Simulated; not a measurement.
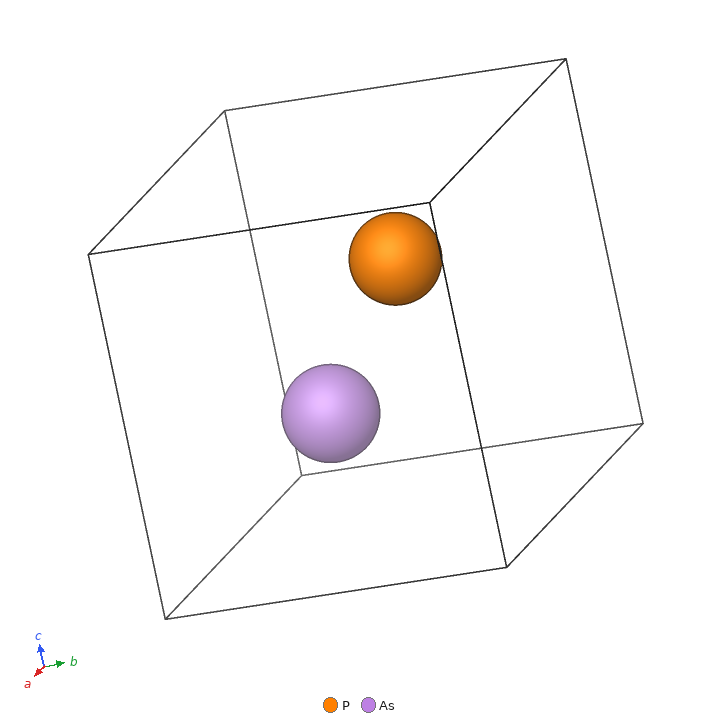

The image is a ball-and-stick drawing of a crystal, viewed slightly off an axis. Thin lines show the simulation cell, with boundary atoms drawn in all their periodic places.

The calculation's input:
```yaml
crystal:
  lattice:
    - [1.8426322155, 1.0638442056, 3.3262746275]
    - [-1.8426322155, 1.0638442056, 3.3262746275]
    - [0.0, -2.1276884113, 3.3262746275]
  atoms:
    - { symbol: P, position: [0.7923706346, 0.7710858662, 0.796589449] }
    - { symbol: As, position: [0.227477, 0.227477, 0.227477] }
basis:
  ecutwfc: 420
kpoints:
  mp_grid: { grid: [15, 15, 15] }
hamiltonian:
  xc: pbe
scf:
  occupations: { method: gaussian, width: 0.1 }
output:
  forces: true
  stress: true
  eigenvalues: true
```

Computational set-up: unnamed code, DFT PBE, scalar-relativistic, plane waves, PAW, a cutoff energy of 420 eV, k-grid 15×15×15, Gaussian smearing of 0.1 eV, no spin polarisation.

### How large a gap does the method give, if there is one?

A metal: bands cross the Fermi level.

### What is the computed pressure?

The computed pressure is 3.6 GPa (compressed: it would expand). The stress isn't hydrostatic: its largest component is 5.0 GPa in size.

The cell started as a structure listed in the Materials Project. The cell was then strained or its atoms displaced on purpose. It was the input of a calculation with the program.

At this level of theory the cell isn't at rest (force components up to 1.3 eV/Å), so its distances can differ from those at equilibrium, the more so the softer the solid.

The PBE single point behind this (2 atoms in its input) needed 78 s (wall time) on one thread (processor not recorded). The program was a development build.
